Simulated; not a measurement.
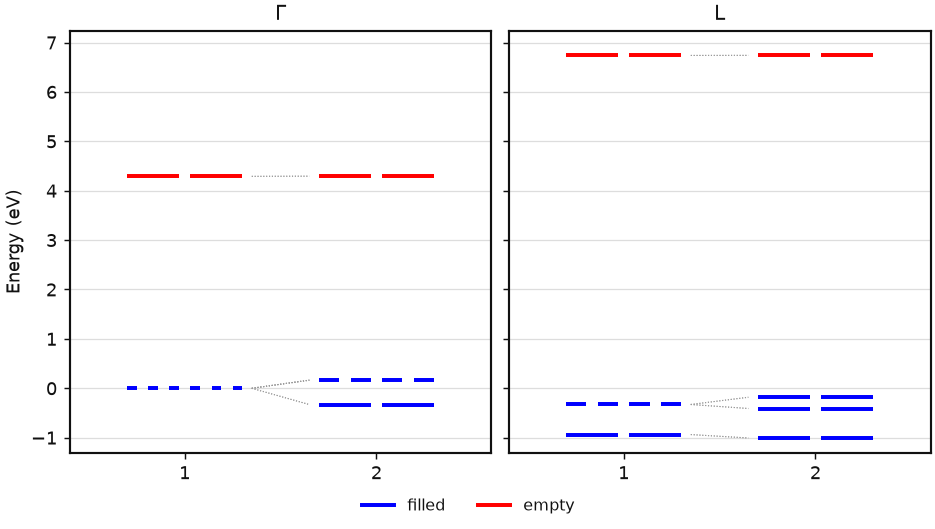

Levels at Γ and L, each bar one state with spin counted. Zero is the valence top without spin-orbit coupling, and the two sets are aligned on the mean of the six top valence states at Γ.

System: rocksalt RbBr, space group Fm-3m (No. 225), 2 atoms in the primitive cell, relaxed with r2SCAN; cubic a = 6.922 Å. Run without spin-orbit coupling: PBE, built-in PAW set, 6×6×6 k mesh, 420 eV cutoff, Fermi-Dirac smearing of 0.02 eV. Run with it: PBE, built-in PAW set, 6×6×6 k mesh, 420 eV cutoff, fixed occupations. Neither carries moments.

Which column includes spin-orbit coupling?

Answer. Column 2: it splits levels that are degenerate in column 1.

How does spin-orbit coupling split the valence top at Γ?

Answer. The threefold valence top at Γ (six states with spin) splits into a fourfold level on top and a twofold one 0.49 eV below it, the split-off level.

What happens to the direct gaps?

Answer. The vertical gap goes from 4.29 to 4.13 eV at Γ and from 7.07 to 6.92 eV at L. A third of the splitting is 0.16 eV, which accounts for the change at Γ: the fourfold level rises by about that much.

And the smallest gap over all k points computed?

Answer. It narrows from 4.29 eV (valence top at Γ, conduction bottom at Γ) to 4.13 eV.

LDA, GGA and most meta-GGA functionals understate gaps.

Of two timed runs behind this (inputs of 2 atoms), the shorter took 1.4 s of wall time and the longer 4 s, on 2 threads (processor not recorded). Of these: PBE band structure, 1.4 s. Launch command: `dft run input.yaml --threads 2 --pin off --max-ram 2211MiB --backend cpu --events-out ev --progress --plain --runs-dir out`. The program was a development build.
